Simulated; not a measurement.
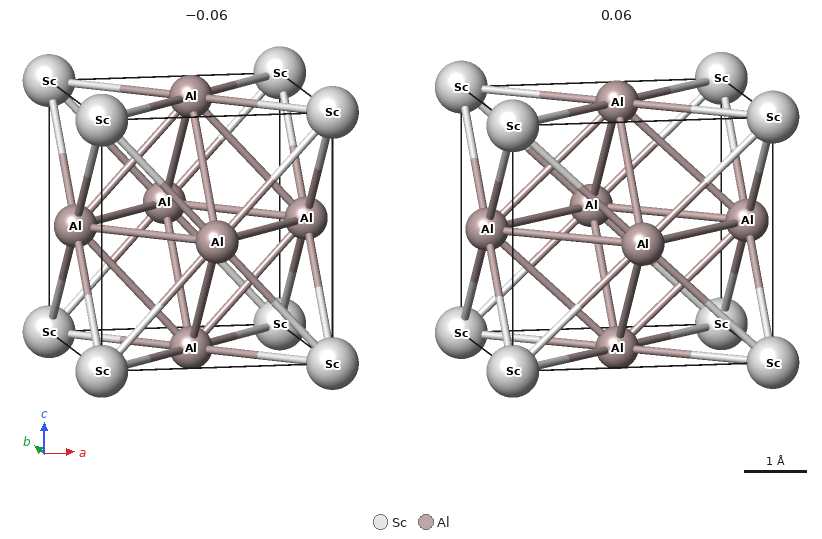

A crystal of ScAl₃ (set up in Pm-3m), under uniaxial strain along a (b, c relaxed, atoms fixed by symmetry), with energies (extrapolated to zero smearing) counted from the relaxed crystal, which is the row at zero. The picture shows the first and the last member. A ball-and-stick model of the cell of the calculation, seen slightly off an axis.

Computed with an electronic-structure code: DFT PBE, scalar-relativistic, plane waves, PAW. Settings: plane-wave cutoff 420 eV; k-point mesh 12 × 12 × 12; occupations gaussian; smearing width 0.1 eV; no spin polarisation; force threshold 0.008 eV/Å.

| strain | energy (meV/atom) | a (Å) | b (Å) |
| --- | --- | --- | --- |
| −0.06 | 34.63 | 3.859 | 4.164 |
| −0.04 | 15.06 | 3.941 | 4.141 |
| −0.02 | 3.66 | 4.023 | 4.122 |
| 0.0 | 0.00 | 4.105 | 4.105 |
| 0.02 | ? | ? | ? |
| 0.04 | 13.49 | 4.270 | 4.081 |
| 0.06 | 29.49 | 4.352 | 4.071 |

### One row is withheld. What does the calculation give there?

A parabola through three neighbouring rows (0.0, 0.04, 0.06) gives, with Lagrange weights, (0.3333)(0.00) + (1.0000)(13.49) + (−0.3333)(29.49) = 3.66 meV/atom. The calculation gives 3.50 meV/atom (a = 4.187 Å, b = 4.092 Å). The estimate is 0.16 meV/atom too high. From the first member to the last: Al–Sc 2.839 → 2.979 Å, Al–Al 2.839 → 2.979 Å, Al–Al 2.944 → 2.878 Å.

The whole series:

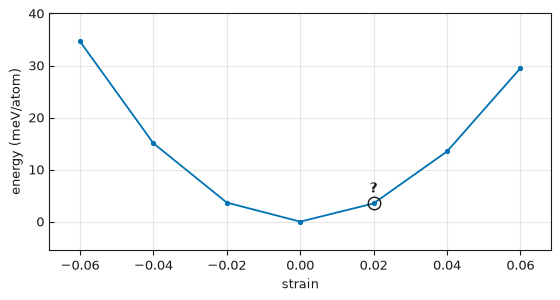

Whether another phase lies lower wasn't checked.

Wall-clock times with 4 atoms in the input, where recorded: PBE single point, 4.6 s on one thread of Intel Xeon Platinum 8259CL (Skylake/Cascade Lake); PBE cell relaxation (6 runs), 74 s to 1.7 min each on one thread of AMD EPYC (Zen 3). Launch command: `dft run input.yaml --threads 1 --pin off --max-ram 2560MiB --backend cpu --events-out ev --progress --plain --runs-dir out`. This isn't a like-for-like benchmark. The hosts were shared with other jobs. The program was a development build.
